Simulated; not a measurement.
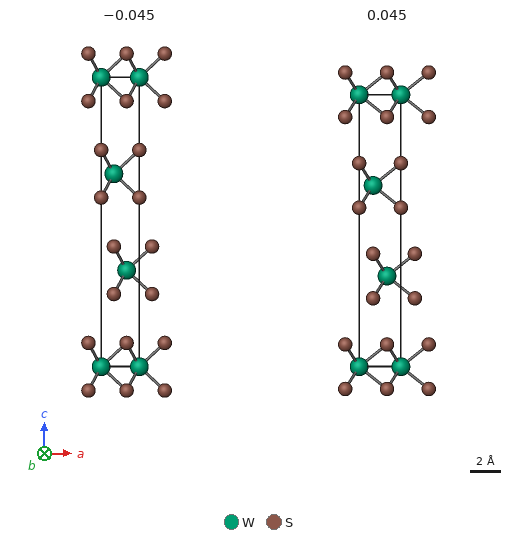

Crystalline WS2 (set up in R3m), under biaxial strain in the a–b plane (c and atoms relaxed), with energies (extrapolated to zero smearing) counted from the relaxed crystal, which is the row at zero. The picture shows the first and the last member. The picture is a ball-and-stick view of the cell of the calculation, seen along the b axis.

Computed with an electronic-structure code: DFT PBEsol, scalar-relativistic, plane waves, PAW. Set-up: plane-wave cutoff 420 eV; k-point mesh 12 × 12 × 2; occupations gaussian; smearing width 0.02 eV; no spin polarisation; force threshold 0.008 eV/Å.

```tsv
strain	energy (meV/atom)	a (Å)	c (Å)	band gap (eV)
−0.045	73.43	3.006	19.737	1.34
−0.03	31.60	3.053	19.527	1.33
−0.015	7.66	3.100	19.330	1.23
0.0	0.00	3.147	19.155	1.15
0.015	7.17	3.194	18.932	1.02
0.03	?	?	?	?
0.045	61.06	3.289	18.548	0.39
```

Question: One row is withheld. What does the calculation give there?

Answer: A parabola through three neighbouring rows (0.0, 0.015, 0.045) gives, with Lagrange weights, (−0.3333)(0.00) + (1.0000)(7.17) + (0.3333)(61.06) = 27.52 meV/atom. The calculation gives 27.91 meV/atom (a = 3.242 Å, c = 18.737 Å). The estimate is 0.39 meV/atom too low. For the gap a parabola through the rows 0.0, 0.015, 0.045 gives 0.77 eV, and the calculation 0.68 eV (semilocal gaps, lower than measured ones as a rule). From the first member to the last: W–W 3.006 → 3.289 Å, S–W 2.375 → 2.431 Å.

The whole series:

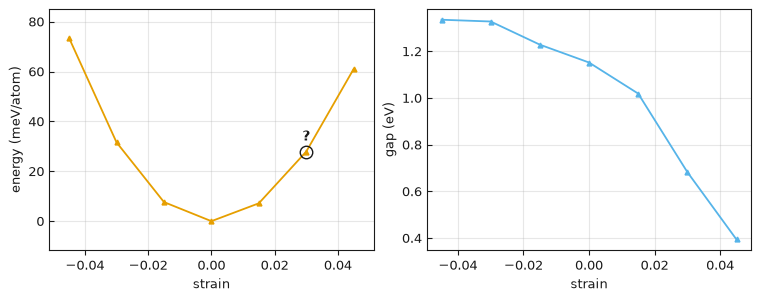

Each member starts from this one structure; whether another phase lies lower wasn't checked.

Limits of the set-up: layers or molecules are held without a dispersion correction, so any spacing between them is unreliable.

Wall times with 9 atoms in the input, where recorded: PBEsol single point, 25 s on one thread of Intel Xeon Platinum 8488C (Sapphire Rapids); PBEsol cell relaxation (6 runs), 57 to 72 s each on one thread of Intel Xeon 6975P-C (Granite Rapids). Launch command: `dft run input.yaml --threads 1 --pin off --max-ram 2560MiB --backend cpu --events-out ev --progress --plain --runs-dir out`. The times give a sense of scale, and aren't a controlled comparison. The hosts were shared, and the program was a development build.
